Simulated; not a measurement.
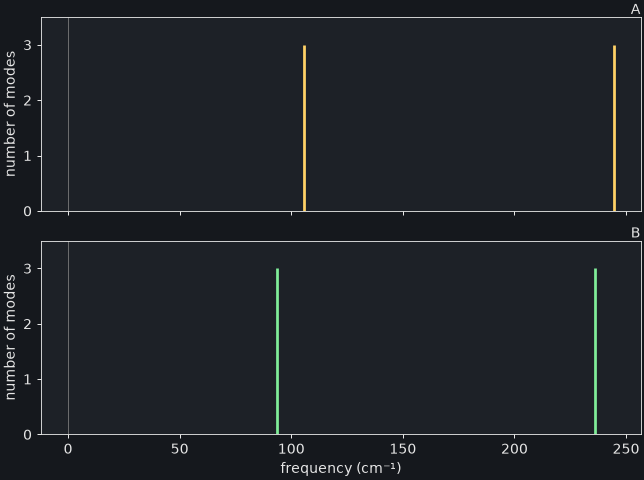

The figure compares two calculations of the zone-centre optical phonon frequencies (the three acoustic modes are left out). The first is for PbF₂, space group Fm-3m (No. 225).

Cell as given: a = 4.216 Å, b = 4.216 Å, c = 4.216 Å, α = 60.00°, β = 60.00°, γ = 60.00°; 3 atoms.

How it was computed, with an electronic-structure code: harmonic phonon frequencies at the zone centre with atoms at rest in the given cell, without the long-range term of polar modes, the three translations left out, imaginary frequencies are negative; plane waves with PAW datasets, Γ-centred k mesh. Level: PBE with D3(BJ), no spin polarisation.

- wave cutoff: 420 eV
- k mesh: 8×8×8
- occupations: fixed
- pressure: 0 GPa
- phonon method: linear response

In the second, the cell is expanded by 2.0 % in volume, to 18.02 Å³/atom.

**Which of A and B is the second calculation, and what did the change do?**

B. The highest mode falls from 244.4 to 236.2 cm⁻¹ (−3.4 %) and the lowest optical mode falls from 105.9 to 93.5 cm⁻¹ (−12 %). The shift of the highest mode amounts to a Grüneisen parameter of 1.72.

Of two timed runs behind this (PBE+D3(BJ) phonon), the shorter took 88 s of wall time and the longer 89 s, on one thread of Arm Neoverse N1. Launch command: `dft run input.yaml --threads 1 --pin off --max-ram 1228MiB --backend cpu --events-out ev --progress --plain --runs-dir out`. The hosts were shared with other jobs. The program was a development build.
